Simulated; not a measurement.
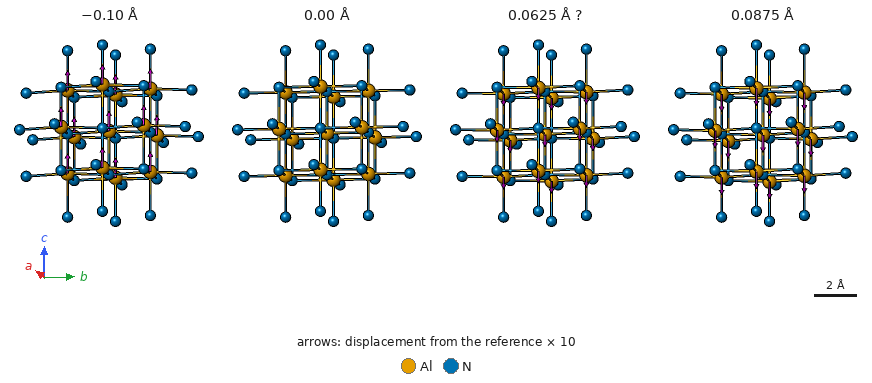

A scan of a crystal of AlN (Fm-3m): the whole Al sublattice is shifted rigidly, towards the nearest copy of atom 2 (N) at 2.035 Å, all else fixed. The picture is a ball-and-stick view of the conventional cell (4 times the calculation's cell), seen along the a axis, with a slight tilt. Purple arrows: displacements from the reference. Lengths and directions refer to the drawn axes.

Computed with DFT PBEsol, scalar-relativistic, plane waves, PAW. Settings: plane-wave cutoff 420 eV; k-point mesh 10 × 10 × 10; occupations gaussian; smearing width 0.05 eV; no spin polarisation. Energies (free energies at the smearing named) are counted from the cell as listed in its source, which wasn't relaxed.

```
displacement (Å)  energy change (meV/cell)
         −0.1000                      34.5
         −0.0500                       8.3
          0.0000                       0.0
          0.0125                       0.5
          0.0250                       2.1
          0.0375                       4.7
          0.0625                         ?
          0.0750                      19.0
          0.0875                      26.1
```

### Fill in the missing row.

A straight line between the two neighbours gives 14.2 meV/cell. A cubic through the four nearest rows (0.0250, 0.0375, 0.0750, 0.0875) gives, with Lagrange weights, (−0.2000)(2.1) + (0.5000)(4.7) + (1.0000)(19.0) + (−0.3000)(26.1) = 13.1 meV/cell. The calculation gives 13.1 meV/cell, so the cubic is right to the digits shown and the straight line 1.1 meV/cell too high, as the curve bends upwards here.

The whole profile:

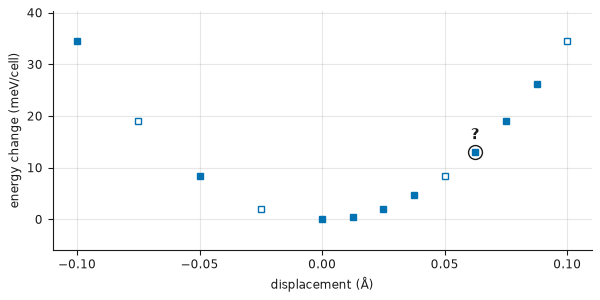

Run times: 9 of the runs behind this (PBEsol single point; inputs of 2 atoms) took 0.99 to 2.1 s of wall time each (median 1.6 s), on one thread of Intel Xeon Platinum 8259CL (Skylake/Cascade Lake). Launch command: `dft run input.yaml --threads 1 --pin off --max-ram 2560MiB --backend cpu --events-out ev --progress --plain --runs-dir out`. The hosts were shared, and the program was a development build.
